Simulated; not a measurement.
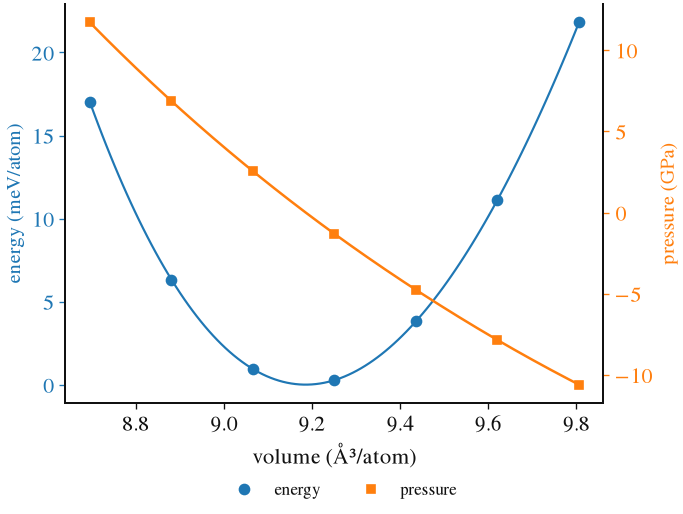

How it was computed, with an electronic-structure code: all-electron LAPW DFT, collinear spins; energies at scaled volumes of the given cell, shape and fractions fixed, counted from the fit's minimum, third-order Birch-Murnaghan fit. Level: PBEsol, collinear spin.

```tsv
setting	value
k mesh	11×11×11
occupations	Fermi–Dirac
smearing width	0.05 eV
potentials	all electron LAPW, scalar relativistic
program settings	basis error eV/atom 0.002
```

Starting cell:
```yaml
crystal:
  lattice:
    - [1.44068, 0.83178, 5.14666]
    - [-1.44068, 0.83178, 5.14666]
    - [0.00000, -1.66356, 5.14666]
  atoms:
    - { symbol: Co, position: [0.50000, 0.50000, 0.50000] }
    - { symbol: Na, position: [0.00000, 0.00000, 0.00000] }
    - { symbol: O, position: [0.76941, 0.76941, 0.76941] }
    - { symbol: O, position: [0.23059, 0.23059, 0.23059] }
```

Caption: Energy and pressure against volume for NaCoO₂, space group R-3m (No. 166).

A third-order Birch–Murnaghan fit gives V0 = 9.19 Å³/atom, B0 = 188 GPa and B′ = 4.6. The energy is 17.01 meV/atom at volume 8.6960 Å³/atom and 21.81 meV/atom at 9.8062 Å³/atom; the lowest computed point is at volume 9.2511 Å³/atom (0.27 meV/atom), and no other minimum shows. The pressure falls from 11.71 GPa at volume 8.6960 Å³/atom to −10.60 GPa at 9.8062 Å³/atom, and changes sign near 9.19 Å³/atom.

Keep in mind: the program warns: seeded moment not kept; shape and atomic fractions are frozen while scaling, which makes layered, chain and framework solids too stiff.

Run time: a run of the PBEsol equation of state behind this (4 atoms in its input) took 9.3 min of wall time on 4 threads of AMD EPYC 7R43 (Zen 3). The host was shared with other jobs. The program was a development build.
